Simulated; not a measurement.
## Run report: MoHSe2, geometry relaxation (part 1 of 3)

System: MoHSe2 (slab, 4 atoms in the cell).
Method: DFT PBE+D3(BJ), scalar-relativistic, plane waves, PAW, PAW set soft_1, spin-polarised.

The structure derives from an entry of the Crystallography Open Database. The input holds or restrains some coordinates. Forces given for the steps count only the free coordinates. Figures and captions count atoms from 1; the log counts them from 0 in places.

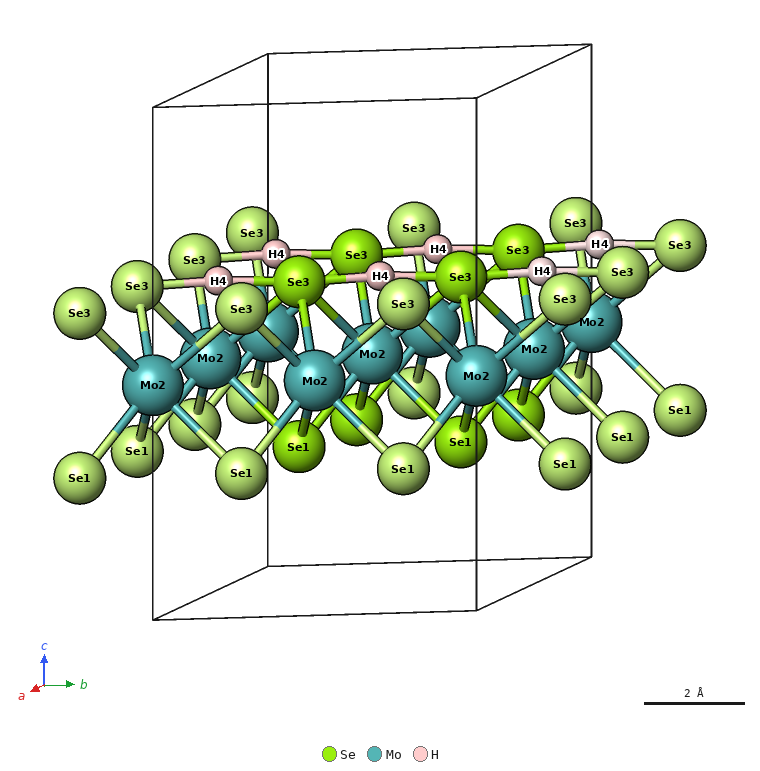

Figure 1. The starting structure (ball-and-stick view of the 2 × 2 repeat of the cell, with the vacuum cut short, seen slightly off an axis; neighbours outside the cell are drawn fainter; atoms are numbered from 1 in the order of the input). An atom can appear more than once, as a periodic image.

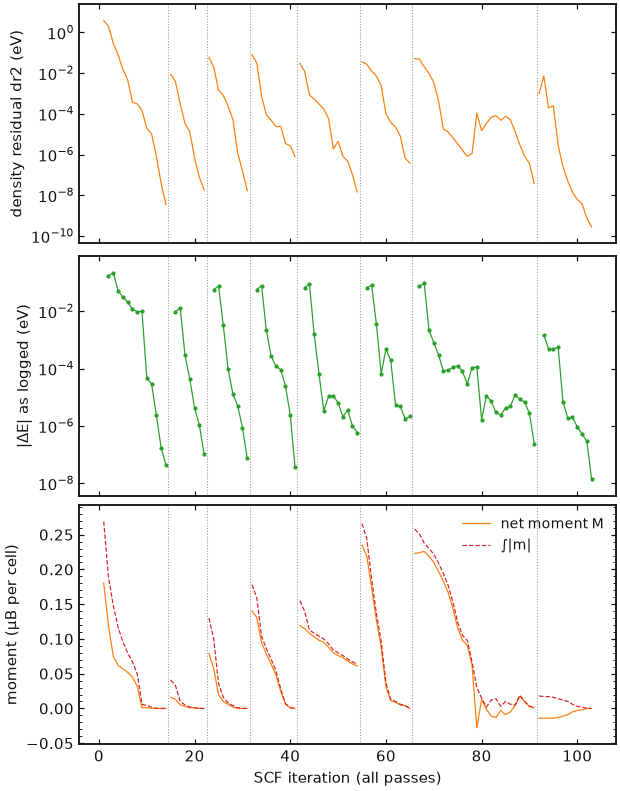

Figure 2. Convergence of the self-consistent field: density residual dr2, size of the energy change and magnetic moment against the SCF iteration. The dotted lines part the SCF passes of the relaxation: geometry steps, rejected trials and re-solves on a re-selected basis. The 8 passes take 8 to 26 iterations each, 103 in all. The net moment goes from 0.2 to 0.0 μB per cell, and ∫|m| falls to zero.

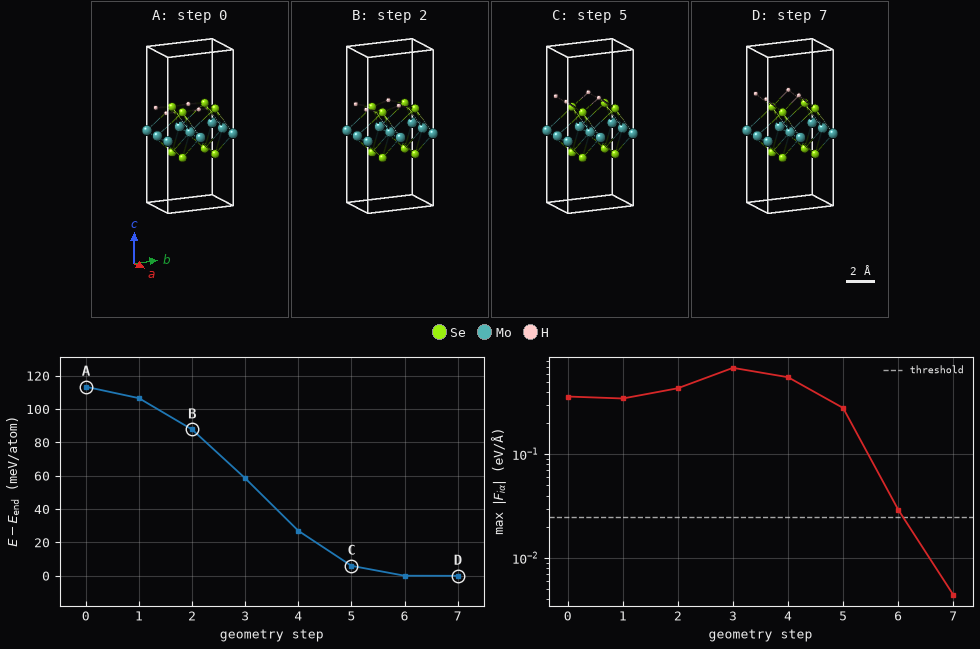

Figure 3. Frames of the restrained relaxation (ball-and-stick view of the 2 × 2 repeat of the cell, with the vacuum cut short, seen slightly off an axis) above the curves, on which the letters mark them (the first geometry is step 0 here and step 1 in the log).

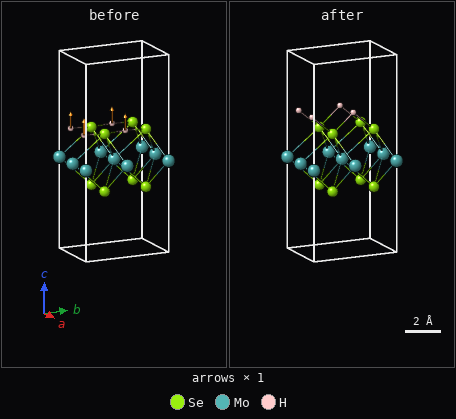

Figure 4. Before (left) and after (right) the restrained relaxation, at one scale (ball-and-stick view of the 2 × 2 repeat of the cell, with the vacuum cut short, seen slightly off an axis). The orange arrows give the displacements, at true length. The largest move is that of H4, 1.04 Å. Mo and Se stay in place. The cell stays as it was. Distances before and after: Se3–H4 1.643 → 1.980 Å. Among the angles that change: H4–Se3–H4 175.1° → 112.0°, Se3–H4–Se3 175.1° → 112.0°, Mo2–Se3–H4 51.7° → 80.4°. After 7 geometry steps the energy has fallen by 113 meV per atom. Largest force component: 0.36 eV/Å at the start, 0.0044 eV/Å at the end. (Atoms are counted from 1 in the order of the input.)

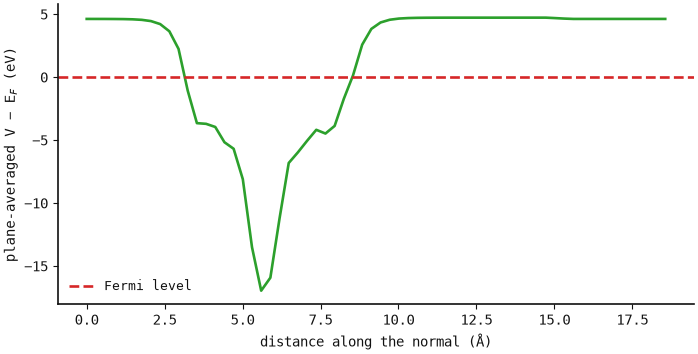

Figure 5. Plane average of the electrostatic potential energy of an electron across the cell, from the Fermi level. The vacuum level lies 4.73 eV above the Fermi level on the upper side and 4.62 eV on the lower.

The input that produced these results follows, with the program's output.

The input:
```yaml
crystal:
  lattice:
    - [3.2820569396, 0.0, 0.0]
    - [-1.6410284698, 2.8423446863, 0.0]
    - [0.0, 0.0, 18.8500024245]
  atoms:
    - { symbol: Se, position: [0.3333333333, 0.6666666667, 0.2122015642] }
    - { symbol: Mo, position: [0.0, 0.0, 0.30105942] }
    - { symbol: Se, position: [0.3333333333, 0.6666666667, 0.3899205029] }
    - { symbol: H, position: [0.3333333333, 1.1666666667, 0.393625634], spin: 1.0 }
basis:
  ecutwfc: 420
kpoints:
  mp_grid: { grid: [9, 9, 1] }
hamiltonian:
  xc: pbe
  pseudopotentials: { kind: paw, paw: { folder: soft_1 } }
  dispersion: d3bj
scf:
  occupations: { method: gaussian, width: 0.05 }
output:
  forces: true
  eigenvalues: true
  populations: true
magnetization:
  spin_polarized: true
relax:
  adjacent_minimum: "off"
  f_tol: 0.025
  max_steps: 16
  constraints: [{ sites: [0, 1, 2] }, { sites: [3], fix: xy }]
efield:
  axis: 3
  dipole_correction: true
  ramp_width: 0.04
```

Launched with:
```bash
dft run input.yaml --threads 1 --pin off --max-ram 3072MiB --backend cpu --events-out ev --progress --plain --runs-dir out
```

What the program printed:
```
Engine: dft, x86_64-unknown-linux-gnu
Pseudopotentials: kind: paw
Pseudopotential: Se, paw, valence charge 16, recommended cutoff 420 eV (normal), [file]
Pseudopotential: Mo, paw, valence charge 14, recommended cutoff 420 eV (normal), [file]
Pseudopotential: H, paw, valence charge 1, recommended cutoff 420 eV (normal), [file]
Functional definition: PBE
  parameter kappa = 0.804
  parameter beta = 0.06672455060314922
  exchange = pbe_x(kappa = kappa, mu = beta*pi^2/3)
  correlation = pbe_c(beta = beta)
Crystal: 4 atoms, lattice volume = 175.847 Å³
Basis set: ecut = 420 eV, 3507 PW (Γ), exchange–correlation on 48×48×256 points (8 copies of the dense FFT grid, shifted against one another)
Bands: 29, of which v1, the nominal top of the filled ones, is band 24 counted from 1 (23 counted from 0)
Symmetry: 2 space group operations
k-points: 25 of 81 (time reversal used)
Non-local potential: Se, projectors of the file, l = 0: 2, l = 1: 2, l = 2: 3, l = 3: 1
Non-local potential: Mo, projectors of the file, l = 0: 3, l = 1: 2, l = 2: 2, l = 3: 1
Non-local potential: H, projectors of the file, l = 0: 2, l = 1: 1
PAW form: soft (Blöchl's): semilocal exchange-correlation on the pseudo side does not see the compensation charge
PAW one-centre angular grid: Se, 590 points (default); XC on 64 Gauss nodes
PAW one-centre angular grid: Mo, 590 points (default); XC on 64 Gauss nodes
PAW one-centre angular grid: H, 110 points (default); XC on 64 Gauss nodes
Initial density: superposition of atomic densities (neutral atoms: chi_scale 0, normalization atom)
Starting moments: Σ|m| = 1 μB on 1 of 4 sites
Initial wavefunctions: pseudopotential atomic-orbital guess
Functional: x = pbe(κ = 0.804, μ = 0.2195149727645171), c = pbe(β = 0.06672455060314922)
SCF iter   1: F=—  HF=-15911.087365 eV  |F-HF|=—  |Δ(HF+E_count)|=         —  Δρ=2.52e-2 (↑1.99e-2 ↓2.52e-2)  dr2=3.86e0  dr2_m=2.01e-1  M=0.180 μB ∫|m|=0.269 μB  β_m=0.30  ethr=3.10e-3  p=-0.000 e·Å  D=-2.92e-6 V/Å  ΔV_dip=0.00 eV  dr2_dipole=4.70e-2  V_vac-E_F(+/−)=4.49/4.49 eV  ⟨swp⟩=9.3  Hψ=7415  notcnv=0
efield: sawtooth ramp at fractional position 0.7829 (placed from the atoms, in the widest stretch of the axis that holds none; the zero of the levels goes with the place), width 0.0400; the density the first Hamiltonian is built on has a dipole p = -0.000 e·Å; the dipole correction subtracts the counter field D = -2.92e-6 V/Å, which shifts the + side's vacuum level by +0.00 eV against the − side's; the planar-averaged density in the ramp window peaks in size at 1.6e-5 e/Å³
preconditioner: auto → LDOS  [metal: Δε(μ)=0.020 eV  Ē_g=9.581 eV  σ=0.050 eV  W_gap=0.23  n_scr=12 (ndim 8)  ℏωp=12.2 eV  f_vac=0.631  D(μ)=2.53/eV (n_scr^D=8)]
spin=Collinear: LDOS preconditioning applied to the charge; magnetization (m = ρ↑ − ρ↓) channel mixes plain (no charge-response kernel on spin).
SCF iter   2: F=—  HF=-15910.912950 eV  |F-HF|=—  |Δ(HF+E_count)|=   1.74e-1  Δρ=2.01e-2 (↑1.35e-2 ↓2.01e-2)  dr2=1.99e0  dr2_m=1.37e-1  M=0.119 μB ∫|m|=0.189 μB  β_m=0.30  ethr=3.10e-3  p=0.006 e·Å  D=6.28e-3 V/Å  ΔV_dip=-0.12 eV  dr2_dipole=5.37e-3  V_vac-E_F(+/−)=4.28/4.40 eV  ⟨swp⟩=2.4  Hψ=2380  notcnv=0  defer=55  κ⁻¹=1.0e0(r=1)
SCF iter   3: F=—  HF=-15910.693751 eV  |F-HF|=—  |Δ(HF+E_count)|=   2.19e-1  Δρ=1.18e-2 (↑5.99e-3 ↓1.18e-2)  dr2=2.96e-1  dr2_m=8.70e-2  M=0.075 μB ∫|m|=0.148 μB  β_m=0.30  ethr=3.10e-3  p=0.020 e·Å  D=2.03e-2 V/Å  ΔV_dip=-0.38 eV  dr2_dipole=1.05e-2  V_vac-E_F(+/−)=3.84/4.22 eV  ⟨swp⟩=2.4  Hψ=2114  notcnv=0  defer=55  κ⁻¹=3.2e-2(r=2)
SCF iter   4: F=—  HF=-15910.745495 eV  |F-HF|=—  |Δ(HF+E_count)|=   5.17e-2  Δρ=8.05e-3 (↑4.42e-3 ↓8.05e-3)  dr2=7.93e-2  dr2_m=5.40e-2  M=0.062 μB ∫|m|=0.117 μB  β_m=0.30  ethr=6.30e-4  p=0.024 e·Å  D=2.43e-2 V/Å  ΔV_dip=-0.46 eV  dr2_dipole=3.97e-3  V_vac-E_F(+/−)=3.74/4.19 eV  ⟨swp⟩=2.5  Hψ=2249  notcnv=0  defer=56  κ⁻¹=2.3e-3(r=3)
SCF iter   5: F=—  HF=-15910.776662 eV  |F-HF|=—  |Δ(HF+E_count)|=   3.12e-2  Δρ=5.47e-3 (↑3.76e-3 ↓5.47e-3)  dr2=1.56e-2  dr2_m=3.25e-2  M=0.057 μB ∫|m|=0.096 μB  β_m=0.30  ethr=1.69e-4  p=0.025 e·Å  D=2.56e-2 V/Å  ΔV_dip=-0.48 eV  dr2_dipole=1.18e-3  V_vac-E_F(+/−)=3.65/4.13 eV  ⟨swp⟩=2.2  Hψ=2032  notcnv=0  defer=56  κ⁻¹=2.0e-3(r=4)
SCF iter   6: F=—  HF=-15910.797444 eV  |F-HF|=—  |Δ(HF+E_count)|=   2.08e-2  Δρ=4.04e-3 (↑3.06e-3 ↓4.04e-3)  dr2=4.83e-3  dr2_m=1.98e-2  M=0.052 μB ∫|m|=0.080 μB  β_m=0.30  ethr=3.33e-5  p=0.025 e·Å  D=2.53e-2 V/Å  ΔV_dip=-0.48 eV  dr2_dipole=1.07e-4  V_vac-E_F(+/−)=3.63/4.11 eV  ⟨swp⟩=2.1  Hψ=2027  notcnv=0  defer=56  κ⁻¹=5.1e-5(r=5)
SCF iter   7: F=—  HF=-15910.809589 eV  |F-HF|=—  |Δ(HF+E_count)|=   1.21e-2  Δρ=2.88e-3 (↑2.60e-3 ↓2.88e-3)  dr2=3.66e-4  dr2_m=1.21e-2  M=0.045 μB ∫|m|=0.067 μB  β_m=0.41  ethr=1.03e-5  p=0.025 e·Å  D=2.60e-2 V/Å  ΔV_dip=-0.49 eV  dr2_dipole=1.34e-5  V_vac-E_F(+/−)=3.62/4.12 eV  ⟨swp⟩=2.2  Hψ=1944  notcnv=0  defer=56
Mixer restart at iter 7: flushing history
spin-set hold released at iteration 7 (site moments contracting): the magnetisation degrees of freedom join the quasi-Newton model from the next iteration; the mixer history was flushed
SCF iter   8: F=—  HF=-15910.819063 eV  |F-HF|=—  |Δ(HF+E_count)|=   9.47e-3  Δρ=2.10e-3 (↑1.82e-3 ↓2.10e-3)  dr2=3.12e-4  dr2_m=6.17e-3  M=0.032 μB ∫|m|=0.050 μB  β_m=0.65  ethr=7.78e-7  p=0.025 e·Å  D=2.61e-2 V/Å  ΔV_dip=-0.49 eV  dr2_dipole=1.23e-5  V_vac-E_F(+/−)=3.63/4.12 eV  ⟨swp⟩=3.0  Hψ=2227  notcnv=0  defer=56
density mixer auto → msr1: a metal under ldos (density of states about μ 1.25 of a free-electron gas's, 12 screened modes)
SCF iter   9: F=—  HF=-15910.829061 eV  |F-HF|=—  |Δ(HF+E_count)|=   1.00e-2  Δρ=1.93e-4 (↑1.74e-4 ↓1.93e-4)  dr2=1.49e-4  dr2_m=3.27e-5  M=0.001 μB ∫|m|=0.006 μB  β_m=0.67  ethr=6.64e-7  p=0.025 e·Å  D=2.62e-2 V/Å  ΔV_dip=-0.49 eV  dr2_dipole=1.27e-7  V_vac-E_F(+/−)=3.63/4.12 eV  ⟨swp⟩=4.0  Hψ=2839  notcnv=0  defer=56
SCF iter  10: F=—  HF=-15910.829107 eV  |F-HF|=—  |Δ(HF+E_count)|=   4.62e-5  Δρ=9.78e-5 (↑9.78e-5 ↓8.71e-5)  dr2=1.95e-5  dr2_m=1.15e-5  M=0.001 μB ∫|m|=0.004 μB  β_m=0.84  ethr=3.17e-7  p=0.025 e·Å  D=2.60e-2 V/Å  ΔV_dip=-0.49 eV  dr2_dipole=3.72e-6  V_vac-E_F(+/−)=3.63/4.12 eV  ⟨swp⟩=2.0  Hψ=1960  notcnv=0  defer=56
SCF iter  11: F=—  HF=-15910.829137 eV  |F-HF|=—  |Δ(HF+E_count)|=   2.97e-5  Δρ=3.88e-5 (↑3.61e-5 ↓3.88e-5)  dr2=1.05e-5  dr2_m=1.55e-6  M=0.000 μB ∫|m|=0.002 μB  β_m=0.89  ethr=3.32e-8  p=0.025 e·Å  D=2.62e-2 V/Å  ΔV_dip=-0.49 eV  dr2_dipole=1.47e-6  V_vac-E_F(+/−)=3.63/4.12 eV  ⟨swp⟩=13.4  Hψ=7033  notcnv=0
SCF iter  12: F=—  HF=-15910.829139 eV  |F-HF|=—  |Δ(HF+E_count)|=   2.45e-6  Δρ=9.85e-6 (↑9.85e-6 ↓7.53e-6)  dr2=8.52e-7  dr2_m=6.49e-8  M=0.000 μB ∫|m|=0.000 μB  β_m=0.83  ethr=2.24e-8  p=0.025 e·Å  D=2.61e-2 V/Å  ΔV_dip=-0.49 eV  dr2_dipole=1.05e-7  V_vac-E_F(+/−)=3.63/4.12 eV  ⟨swp⟩=6.3  Hψ=5660  notcnv=0
SCF iter  13: F=—  HF=-15910.829139 eV  |F-HF|=—  |Δ(HF+E_count)|=   1.74e-7  Δρ=3.25e-6 (↑3.25e-6 ↓2.74e-6)  dr2=3.86e-8  dr2_m=9.30e-9  M=0.000 μB ∫|m|=0.000 μB  β_m=0.80  ethr=1.81e-9  p=0.025 e·Å  D=2.61e-2 V/Å  ΔV_dip=-0.49 eV  dr2_dipole=7.81e-11  V_vac-E_F(+/−)=3.63/4.12 eV  ⟨swp⟩=5.5  Hψ=4540  notcnv=0
SCF iter  14: F=-15910.829140 eV  HF=-15910.829140 eV  |F-HF|=2.72e-9  |Δ(HF+E_count)|=   4.36e-8  Δρ=1.29e-6 (↑1.29e-6 ↓1.08e-6)  dr2=3.58e-9  dr2_m=1.87e-9  M=0.000 μB ∫|m|=0.000 μB  ethr=8.22e-11  p=0.025 e·Å  D=2.61e-2 V/Å  ΔV_dip=-0.49 eV  dr2_dipole=1.14e-10  V_vac-E_F(+/−)=3.63/4.12 eV  ⟨swp⟩=3.5  Hψ=3316  notcnv=0
WARN: the starting moments were not kept: the SCF closed with an absolute magnetisation of 8.6e-5 μB, where they sum to 1 μB in size (1 site). That is at most 0.1 of that sum. Measured as dr2_m measures the in/out step, that magnetisation stands 9.7e-10 eV from none, at or under the dr2_threshold of 1.6e-5 eV: it is no larger than a step whose dr2_m would equal this threshold. The system may hold no moment; this SCF shows only that its start led to no more than that. To try another start: raise the starting moments (crystal.atoms[].spin, magnetization.per_species, magnetization.initial_magnetization, or on a non-collinear deck that types none of these the spinor_matrix: blocks that start its atoms; where the total moment is fixed, keep their sum and leave initial_magnetization as it is; typed ones take the place of any that the run laid by itself, positive ones on a crystal's lanthanoids without a Hubbard term where scf.initial_density.shell_occupations: [] is typed) or, if the notice of its spin-set hold's release reads "site moments contracting" or "site moments show no strong build", lengthen the hold (scf.mixing.spin_hold: { on: { confirm: 4 } }). Each may lead to a state that holds a moment. A second SCF, from the converged charge density, with the starting moments and any scf.initial_density.shell_occupations laid on it anew, would have followed, and was not run: the deck does not ask for one (magnetization.retry_lost_moments is false, the default). To let it run, set magnetization.retry_lost_moments: true and run the deck again, where that key's refused combinations let it; where memory then withholds it, that run's warning says so.
SCF 1 converged in 14 iterations: F = -15910.829140 eV  dr2 = 3.58e-9
  greatest PAW one-centre occupation: 1.000 electrons in one spin orbital (limit 2), on the Se atom at site 2 (counted from 0), in its partial waves of l = 2
relax step   1: F+E_penalty+E_count = -15910.82913952 eV  Δ(F+E_penalty+E_count) = +0.000e0 eV  max|allowed force component| = 3.600e-1 eV/Å  Δτ_max = 0.0000 Å  (14 SCF iters, dr2 threshold 1.56e-5 eV, accepted)
Initial density: handed on by an earlier stage of this run
Starting moments: Σ|m| = 1 μB on 1 of 4 sites; this step starts from the density that it was given
Initial wavefunctions: those handed on with the density
iter 1 solved again at ethr=1.85e-5 eV; its pass at ethr=3.10e-3 eV (dr2=8.68e-3 eV) is discarded
```
